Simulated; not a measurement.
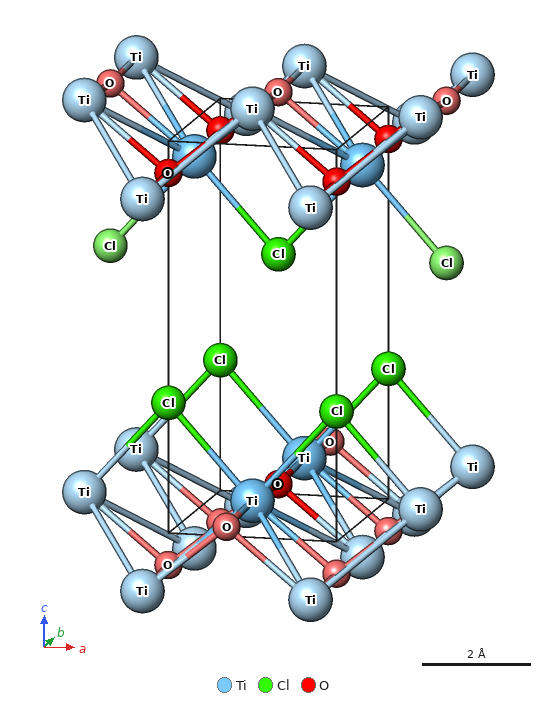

This ball-and-stick model is shown slightly off an axis. The edges of the conventional unit cell are marked. Atoms of adjacent cells appear where they bond to atoms in the box, in fainter colours.

A stick is drawn for Cl–Ti up to 3.03 Å, O–Ti up to 2.51 Å, Ti–Ti up to 2.94 Å (cut-off distances).

> What is the chemical formula?

TiClO. The cell holds 2 Ti, 2 Cl, 2 O, counting shared atoms by their share.

> What are the crystal system and the lattice centring?

Primitive orthorhombic.

> Determine the space group.

Pmmn (No. 59), with Ti on 2b, Cl on 2a and O on 2a.

> How many bonded neighbours has each element?

As the bonds are drawn, the neighbour counts come to Ti 10, Cl 2 and O 4. Not all metal-metal contacts are counted.

The model was built from a structure as deposited in the Crystallography Open Database. Earlier steps of the study may have refined or changed the cell and positions. It went into a calculation with the program.

At this level of theory the cell isn't at rest (stretched, at -6 GPa), so its distances can differ from those at equilibrium, the more so the softer the solid.

Run time: the LDA single point behind this (6 atoms in its input) needed 1.9 min of wall time on one thread of Arm Neoverse V2. The command was `dft run input.yaml --threads 1 --pin off --max-ram 2560MiB --backend cpu --events-out ev --progress --plain --runs-dir out`. The host was shared, so the time is rough. The program was a development build.
